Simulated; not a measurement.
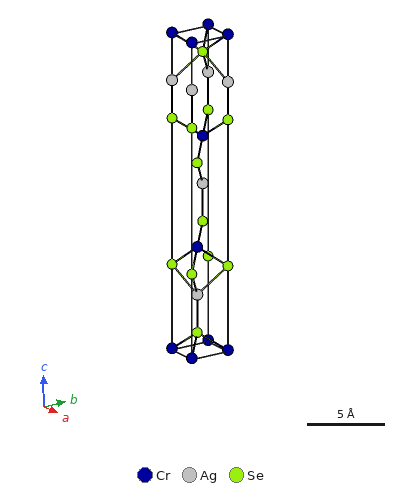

Fig. 1: The structure as given in the input (ball-and-stick view of the cell 3 times as large as that of the calculation, set on its symmetry axes, seen slightly off an axis). An atom can appear more than once, as a periodic image. Near neighbours in the periodic cell (some may lie outside the picture): Cr has 6 Se at 2.51 to 2.56 Å; Ag has 4 Se at 2.52 to 2.77 Å; Se has 1 Ag at 2.52 Å and 3 Cr at 2.51 Å; Se has 3 Ag at 2.77 Å and 3 Cr at 2.56 Å.

**CrAgSe2: a changed input and its effect**

System: CrAgSe2 (4 atoms in the cell).
Method of the first run: DFT, PBE, dispersion d3bjatm, plane waves, PAW, spin-polarised.

The structure derives from an entry of the Crystallography Open Database. Text and figures count atoms from 1; the logs count them from 0 in places.

**The input, the first run**
```yaml
crystal:
  lattice:
    - [1.851144807977, 1.068758953195, 6.999312698158]
    - [-1.851144807977, 1.068758953195, 6.999312698158]
    - [-1.665811917404e-33, -2.137517906389, 6.999312698158]
  atoms:
    - { symbol: Cr, position: [-0.004598791746791, -0.004598791746791, -0.004598791746791], spin: 3.0 }
    - { symbol: Ag, position: [0.1461645751054, 0.1461645751054, 0.1461645751054] }
    - { symbol: Se, position: [0.266361247873, 0.266361247873, 0.266361247873] }
    - { symbol: Se, position: [0.7290729687684, 0.7290729687684, 0.7290729687684] }
basis:
  ecutwfc: 420
  ecutrho_ratio: 4
kpoints:
  mp_grid: { grid: [8, 8, 8] }
hamiltonian:
  xc: pbe
  dispersion: d3bjatm
scf:
  occupations: { method: gaussian, width: 0.05 }
  initial_density: { chi_scale: 0.3 }
output:
  forces: true
  stress: true
magnetization:
  spin_polarized: true
```

Command:
```bash
dft run input.yaml --threads 4 --pin off --max-ram 8192MiB --backend cpu --events-out ev --progress --plain --runs-dir out
```

Hardware: 4 threads of Arm Neoverse V1, 24 GiB of memory available, shared host.

**Output, shortened to warnings, some set-up lines, iterations and results (the first run)**
```
WARN: dispersion: an atom stands within reach of a switch of its C6 between two reference coordination numbers of its element: through that C6 alone, e_disp changes by 0.025 eV or more while the distances to its neighbours run over a stretch of 0.05 Å that contains this geometry (sites counted from 0 in the run's list of atoms or, in a supercell that it derives, in that cell's: here a list of 4) …
Basis set: ecut = 420 eV, 1637 PW (Γ), FFT grids on a1−a3, a2−a3, a3, exchange–correlation on 50×50×100 points (8 copies of the dense FFT grid, shifted against one another)
Symmetry: 6 space group operations
k-points: 65 of 512 (time reversal used)
Initial density: superposition of atomic densities (chi_scale 0.3, normalization cell, long waves kept (reshape's long-wave potential 0.33 eV rms))
[...]
SCF iter   1: F=—  HF=-21920.676677 eV  |F-HF|=—  |Δ(HF+E_count)|=         —  Δρ=1.69e-1 (↑1.34e-1 ↓1.69e-1)  dr2=1.28e2  dr2_m=3.34e-1  M=1.865 μB ∫|m|=2.017 μB  β_m=0.30  …
SCF iter   2: F=—  HF=-21913.516885 eV  |F-HF|=—  |Δ(HF+E_count)|=    7.16e0  Δρ=5.60e-2 (↑5.60e-2 ↓4.02e-2)  dr2=2.33e1  dr2_m=1.55e-1  M=2.687 μB ∫|m|=2.914 μB  β_m=0.35  …
SCF iter   3: F=—  HF=-21909.968165 eV  |F-HF|=—  |Δ(HF+E_count)|=    3.55e0  Δρ=2.84e-2 (↑2.84e-2 ↓2.46e-2)  dr2=6.91e0  dr2_m=1.16e-1  M=2.968 μB ∫|m|=3.192 μB  β_m=0.55  …
SCF iter   4: F=—  HF=-21909.100050 eV  |F-HF|=—  |Δ(HF+E_count)|=   8.68e-1  Δρ=1.91e-2 (↑1.91e-2 ↓1.91e-2)  dr2=1.28e0  dr2_m=2.99e-3  M=3.000 μB ∫|m|=3.308 μB  β_m=0.77  …
SCF iter   5: F=—  HF=-21909.592651 eV  |F-HF|=—  |Δ(HF+E_count)|=   4.93e-1  Δρ=1.11e-2 (↑7.17e-3 ↓1.11e-2)  dr2=1.70e-1  dr2_m=5.04e-2  M=3.000 μB ∫|m|=3.370 μB  β_m=0.70  …
[... 7 lines ...]
SCF iter  13: F=—  HF=-21909.559643 eV  |F-HF|=—  |Δ(HF+E_count)|=   5.24e-6  Δρ=1.76e-5 (↑1.76e-5 ↓1.74e-5)  dr2=2.11e-6  dr2_m=7.44e-9  M=3.000 μB ∫|m|=3.396 μB  β_m=0.91  …
SCF iter  14: F=—  HF=-21909.559644 eV  |F-HF|=—  |Δ(HF+E_count)|=   9.67e-7  Δρ=6.64e-6 (↑6.64e-6 ↓6.56e-6)  dr2=4.87e-7  dr2_m=2.41e-10  M=3.000 μB ∫|m|=3.396 μB  β_m=0.89  …
SCF iter  15: F=—  HF=-21909.559644 eV  |F-HF|=—  |Δ(HF+E_count)|=   7.63e-8  Δρ=5.20e-6 (↑4.70e-6 ↓5.20e-6)  dr2=2.13e-7  dr2_m=2.44e-10  M=3.000 μB ∫|m|=3.396 μB  β_m=0.80  …
SCF iter  16: F=-21909.559644 eV  HF=-21909.559644 eV  |F-HF|=4.70e-8  |Δ(HF+E_count)|=   2.31e-8  Δρ=1.88e-6 (↑1.88e-6 ↓1.78e-6)  dr2=6.20e-8  dr2_m=8.73e-11  M=3.000 μB …
SCF 1 converged in 16 iterations: F = -21909.559644 eV  dr2 = 6.20e-8
SCF converged after 16 iterations
Magnetization: 3.0000 μB (34.0000 up, 31.0000 down)
Absolute magnetization: 3.3896 μB (∫|ρ↑−ρ↓|, with the PAW one-centre terms)
Spin contamination: 0.0843 ħ² per cell (⟨S²⟩ above its minimum at these occupations)
Per-site moments (μB) at R_I (Å): [(2.7918543883896745, 1.0340778981607686), (0.0004488660159974324, 1.0411014462485229), (-0.08089541645405703, 1.0340778981607686), (-0.04397172388031469, 1.055592580870046)]
Free energy (F): -21909.559644 eV
Harris-Foulkes:  -21909.559644 eV  (|F-HF|=4.70e-8)
Internal energy: -21909.559644 eV  (E = F + TS)
E sigma→0 (E₀):  -21909.559644 eV
Fermi energy:    11.147656 eV
--- Per-component energies (eV) ---
  E_band       = -1284.438008
  E_kinetic    = 1107.825540
  E_local      = -9245.452133  (includes V_loc(G=0)·N_el)
  E_nonlocal   = -1026.929917
  E_hartree    = 4353.489068
  E_xc         = -531.671621
  E_vxc        = -607.656178  (∫ρ·V_xc dr)
  E_paw        = -8924.240896  (= ΣΔE_a)
  E_vpaw       = -219.202144  (= ΣTr[D̂ρ^β])
  E_aug_tail   = -0.000540  (compensation charges beyond the density's cutoff)
  E_ewald      = -7640.891481
  E_disp       = -1.687665  (pairwise vdW)
  E_smearing   = -0.000000  (= −TS)
  E_closure    = 0.000000  (closes the sum)
  Σ components = -21909.559644   (vs F -21909.559644, Δ=0.00e0)
--- Forces (eV/Å), atoms counted from 1 ---
  atom   1  Cr     0.00000000    -0.00000000    -0.03985178
  atom   2  Ag     0.00000000     0.00000000     0.03333033
  atom   3  Se    -0.00000000    -0.00000000    -0.01965084
  atom   4  Se     0.00000000     0.00000000     0.02643688
  max |Σ_I F_I| component: 2.65e-4 eV/Å
--- Stress (GPa, compression-positive) ---
       -0.665386       0.000000       0.000000
        0.000000      -0.665386       0.000000
        0.000000       0.000000      -0.492953
  P = ⅓ Tr σ = -0.6079 GPa (-6.079 kbar)
```

The input of the second run differs as follows (lines with − go, lines with + come):
```diff
-    - [1.851144807977, 1.068758953195, 6.999312698158]
-    - [-1.851144807977, 1.068758953195, 6.999312698158]
-    - [-1.665811917404e-33, -2.137517906389, 6.999312698158]
+    - [1.8409991226, 1.062901339, 7.076671235]
+    - [-1.8409991226, 1.062901339, 7.076671235]
+    - [0.0, -2.125802678, 7.076671235]
-    - { symbol: Cr, position: [-0.004598791746791, -0.004598791746791, -0.004598791746791], spin: 3.0 }
-    - { symbol: Ag, position: [0.1461645751054, 0.1461645751054, 0.1461645751054] }
-    - { symbol: Se, position: [0.266361247873, 0.266361247873, 0.266361247873] }
-    - { symbol: Se, position: [0.7290729687684, 0.7290729687684, 0.7290729687684] }
+    - { symbol: Cr, position: [0.0, 0.0, 0.0], spin: 3.0 }
+    - { symbol: Ag, position: [0.148, 0.148, 0.148] }
+    - { symbol: Se, position: [0.264, 0.264, 0.264] }
+    - { symbol: Se, position: [0.725, 0.725, 0.725] }
-  dispersion: d3bjatm
-  initial_density: { chi_scale: 0.3 }
+  eigenvalues: true
+  populations: true
```

What does this change do to the results?

The total energies belong to different models, so their difference says nothing on which is more stable or more accurate. The pressure goes from −0.61 to 2.53 GPa. The largest force goes from 0.040 to 1.631 eV/Å. The SCF takes 13 iterations against 16.

**Output, shortened to warnings, some set-up lines, iterations and results (the second run)**
```
Basis set: ecut = 420 eV, 1637 PW (Γ), FFT grids on a1−a3, a2−a3, a3, exchange–correlation on 50×50×100 points (8 copies of the dense FFT grid, shifted against one another)
Symmetry: 6 space group operations
k-points: 65 of 512 (time reversal used)
Initial density: superposition of atomic densities (chi_scale 0.1, normalization cell, long waves kept (reshape's long-wave potential 0.12 eV rms))
[...]
SCF iter   1: F=—  HF=-21908.672983 eV  |F-HF|=—  |Δ(HF+E_count)|=         —  Δρ=4.34e-2 (↑4.34e-2 ↓2.00e-2)  dr2=6.20e0  dr2_m=3.65e-1  M=3.015 μB ∫|m|=3.355 μB  β_m=0.30  …
SCF iter   2: F=—  HF=-21908.262918 eV  |F-HF|=—  |Δ(HF+E_count)|=   4.10e-1  Δρ=2.37e-2 (↑2.37e-2 ↓1.59e-2)  dr2=3.03e0  dr2_m=1.36e-1  M=3.000 μB ∫|m|=3.331 μB  β_m=0.49  …
SCF iter   3: F=—  HF=-21907.736106 eV  |F-HF|=—  |Δ(HF+E_count)|=   5.27e-1  Δρ=7.61e-3 (↑7.61e-3 ↓7.29e-3)  dr2=4.60e-1  dr2_m=1.44e-2  M=3.000 μB ∫|m|=3.355 μB  β_m=0.61  …
SCF iter   4: F=—  HF=-21907.703417 eV  |F-HF|=—  |Δ(HF+E_count)|=   3.27e-2  Δρ=4.30e-3 (↑4.30e-3 ↓2.84e-3)  dr2=5.53e-2  dr2_m=6.16e-4  M=3.000 μB ∫|m|=3.355 μB  β_m=0.80  …
SCF iter   5: F=—  HF=-21907.716459 eV  |F-HF|=—  |Δ(HF+E_count)|=         —  Δρ=1.70e-3 (↑1.70e-3 ↓1.25e-3)  dr2=4.28e-3  dr2_m=5.45e-4  M=3.000 μB ∫|m|=3.364 μB  β_m=0.80  …
SCF iter   6: F=—  HF=-21907.716389 eV  |F-HF|=—  |Δ(HF+E_count)|=   7.05e-5  Δρ=6.30e-4 (↑6.27e-4 ↓6.30e-4)  dr2=1.23e-3  dr2_m=3.05e-6  M=3.000 μB ∫|m|=3.361 μB  β_m=0.73  …
SCF iter   7: F=—  HF=-21907.716284 eV  |F-HF|=—  |Δ(HF+E_count)|=   1.05e-4  Δρ=2.99e-4 (↑2.99e-4 ↓2.09e-4)  dr2=3.13e-4  dr2_m=8.51e-6  M=3.000 μB ∫|m|=3.362 μB  β_m=0.87  …
SCF iter   8: F=—  HF=-21907.716406 eV  |F-HF|=—  |Δ(HF+E_count)|=   1.22e-4  Δρ=1.82e-4 (↑1.82e-4 ↓9.20e-5)  dr2=6.65e-5  dr2_m=2.24e-6  M=3.000 μB ∫|m|=3.361 μB  β_m=0.83  …
SCF iter   9: F=—  HF=-21907.716394 eV  |F-HF|=—  |Δ(HF+E_count)|=   1.23e-5  Δρ=7.65e-5 (↑7.65e-5 ↓4.75e-5)  dr2=1.44e-5  dr2_m=4.86e-7  M=3.000 μB ∫|m|=3.362 μB  β_m=0.77  …
SCF iter  10: F=—  HF=-21907.716397 eV  |F-HF|=—  |Δ(HF+E_count)|=   3.80e-6  Δρ=4.42e-5 (↑4.42e-5 ↓2.61e-5)  dr2=5.20e-6  dr2_m=8.11e-8  M=3.000 μB ∫|m|=3.362 μB  β_m=0.88  …
SCF iter  11: F=—  HF=-21907.716399 eV  |F-HF|=—  |Δ(HF+E_count)|=   1.45e-6  Δρ=1.12e-5 (↑1.12e-5 ↓1.01e-5)  dr2=5.54e-7  dr2_m=8.75e-10  M=3.000 μB ∫|m|=3.362 μB  β_m=0.75  …
SCF iter  12: F=—  HF=-21907.716399 eV  |F-HF|=—  |Δ(HF+E_count)|=   1.19e-7  Δρ=2.50e-6 (↑2.46e-6 ↓2.50e-6)  dr2=3.08e-8  dr2_m=3.51e-11  M=3.000 μB ∫|m|=3.362 μB  β_m=0.83  …
SCF iter  13: F=-21907.716399 eV  HF=-21907.716399 eV  |F-HF|=4.59e-9  |Δ(HF+E_count)|=   4.20e-8  Δρ=1.52e-6 (↑1.52e-6 ↓1.13e-6)  dr2=1.20e-8  dr2_m=5.00e-11  M=3.000 μB …
SCF 1 converged in 13 iterations: F = -21907.716399 eV  dr2 = 1.20e-8
SCF converged after 13 iterations
Magnetization: 3.0000 μB (34.0000 up, 31.0000 down)
Absolute magnetization: 3.3570 μB (∫|ρ↑−ρ↓|, with the PAW one-centre terms)
Spin contamination: 0.0816 ħ² per cell (⟨S²⟩ above its minimum at these occupations)
Per-site moments (μB) at R_I (Å): [(2.737373194218984, 1.0148434660359602), (0.005736141228790416, 1.0158561557842503), (-0.06914165860623604, 1.0158561557842503), (-0.03593249566522449, 1.0148434660359602)]
Free energy (F): -21907.716399 eV
Harris-Foulkes:  -21907.716399 eV  (|F-HF|=4.59e-9)
Internal energy: -21907.716399 eV  (E = F + TS)
E sigma→0 (E₀):  -21907.716399 eV
Entropy (-TS):   -0.000000 eV (-0.000 meV/atom)
Fermi energy:    11.169054 eV
--- Per-component energies (eV) ---
  E_band       = -1285.728342
  E_kinetic    = 1108.136672
  E_local      = -9254.718512  (includes V_loc(G=0)·N_el)
  E_nonlocal   = -1026.923922
  E_hartree    = 4357.383453
  E_xc         = -531.695524
  E_vxc        = -607.681274  (∫ρ·V_xc dr)
  E_paw        = -8924.277922  (= ΣΔE_a)
  E_vpaw       = -219.303184  (= ΣTr[D̂ρ^β])
  E_aug_tail   = -0.000482  (compensation charges beyond the density's cutoff)
  E_ewald      = -7635.620161
  E_smearing   = -0.000000  (= −TS)
  E_closure    = -0.000000  (closes the sum)
  Σ components = -21907.716399   (vs F -21907.716399, Δ=0.00e0)
--- Forces (eV/Å), atoms counted from 1 ---
  atom   1  Cr     0.00000000     0.00000000    -1.63116718
  atom   2  Ag     0.00000000     0.00000000    -0.45482065
  atom   3  Se     0.00000000    -0.00000000     1.07297789
  atom   4  Se     0.00000000    -0.00000000     1.01304086
  max |Σ_I F_I| component: 3.09e-5 eV/Å
--- Stress (GPa, compression-positive) ---
        2.517414       0.000000       0.000000
        0.000000       2.517414      -0.000000
        0.000000      -0.000000       2.553930
  P = ⅓ Tr σ = 2.5296 GPa (25.296 kbar)
--- Löwdin populations: 4 sites ---
  site symbol       q [e]    m [muB]
     0     Cr     13.3802     3.0961
     1     Ag     18.5090     0.0191
     2     Se     16.4156    -0.1099
     3     Se     16.4667    -0.0502
  spilling = 0.003514 (of n_electrons = 65.000000)
```

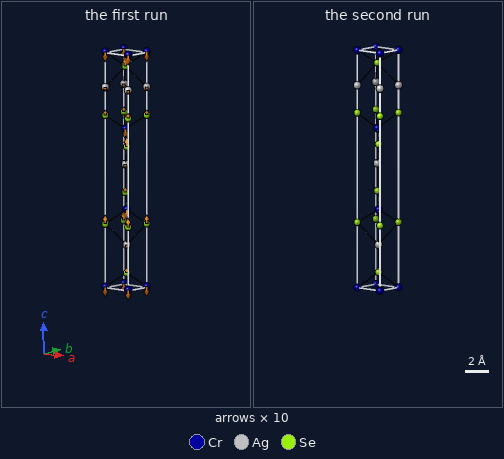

Fig. 2: The two input geometries at one scale (ball-and-stick view of the cell 3 times as large as that of the calculation, set on its symmetry axes, seen at an oblique angle). The orange arrows on the first give the shifts of the atoms relative to the cell, with their mean removed, magnified 10 times. The Cr atom moves most relative to the cell: 0.098 Å. Largest moves by element: Cr 0.098 Å, Se 0.086 Å, Ag 0.039 Å. (The mean shift of all atoms is removed.) The drawn cell changes at constant volume: a = b 3.702 → 3.682 Å (−0.5 %), c 20.998 → 21.230 Å (+1.1 %). Among the contacts that change: Cr–Se 2.559 → 2.460 Å, Ag–Se 2.768 → 2.854 Å, Cr–Se 2.507 → 2.586 Å, Ag–Se 2.524 → 2.463 Å.

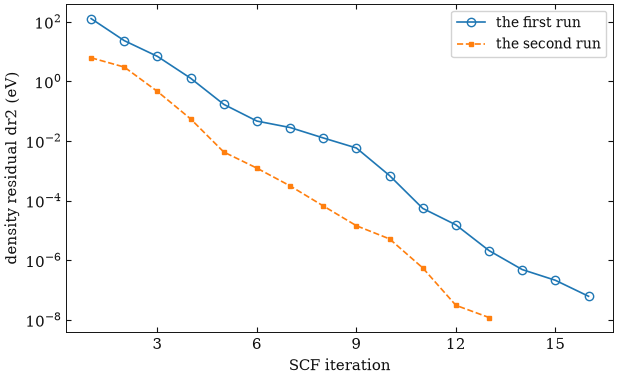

Fig. 3: Convergence of the two runs: density residual dr2 against the SCF iteration. The first run takes 16 iterations in all, and the second run takes 13.

**The two runs side by side**

| quantity | the first run | the second run |
| --- | --- | --- |
| outcome | converged | converged |
| free energy per atom (eV) | −5477.3899 | −5476.9291 |
| net moment of the cell (μB) | 3.00 | 3.00 |
| absolute moment of the cell (μB) | 3.39 | 3.36 |
| pressure (GPa) | −0.61 | 2.53 |
| largest force (eV/Å) | 0.040 | 1.631 |
| SCF iterations | 16 | 13 |
| irreducible k-points | 65 | 65 |
| plane waves at Γ | 1637 | 1637 |
| gap on the mesh (eV) | – | 0.32 |
| wall time (shared host) | 21 s | 19 s |

For the second run: Semilocal DFT without U tends to delocalise the d electrons of such compounds and to underestimate the gap.
